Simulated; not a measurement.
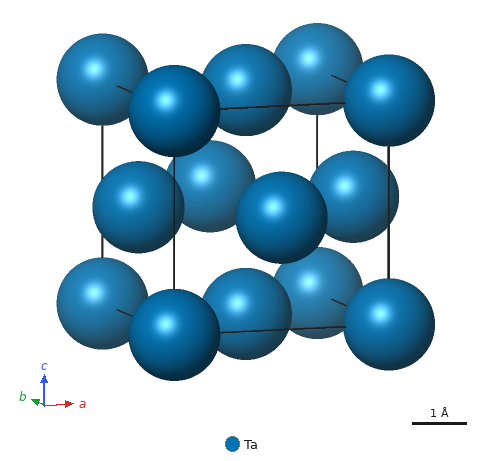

We look at a spheres-only model of the crystal slightly off an axis. Atoms at the boundary of the conventional unit cell (the box) are drawn once for each face, edge or corner they touch.

The lattice constants are a = 4.220 Å, b = 4.220 Å, c = 4.220 Å, α = 90.00°, β = 90.00°, γ = 90.00°.

Question: How many atoms count towards one cell?

Answer: 4 (tantalum), counting shared atoms by their share.

Question: What are the crystal system and the lattice centring?

Answer: Face-centred cubic.

Question: Give the space group.

Answer: Fm-3m (No. 225), with Ta on 4a.

Question: To which structure type does it belong?

Answer: Face-centred cubic (Cu type).

Origin of the cell: a structure as deposited in the Crystallography Open Database. Earlier steps of the study, as a rule a relaxation of our own, may have changed the cell and positions, so they can lie some per cent off the listed ones. The program was used for an electronic-structure calculation on it.

At this level of theory the run's own cell isn't at rest (stretched, at -6 GPa), so its distances can differ from those at equilibrium, the more so the softer the solid.

The PBEsol single point behind this (6 atoms in its input) took 9.7 s on 2 threads of Intel Xeon 6975P-C (Granite Rapids), with a peak memory of 0.73 GiB. Launch command: `dft run input.yaml --threads 2 --pin off --max-ram 5120MiB --backend cpu --events-out ev --progress --plain --runs-dir out`. The host was shared, so the time is rough. The program was a development build.
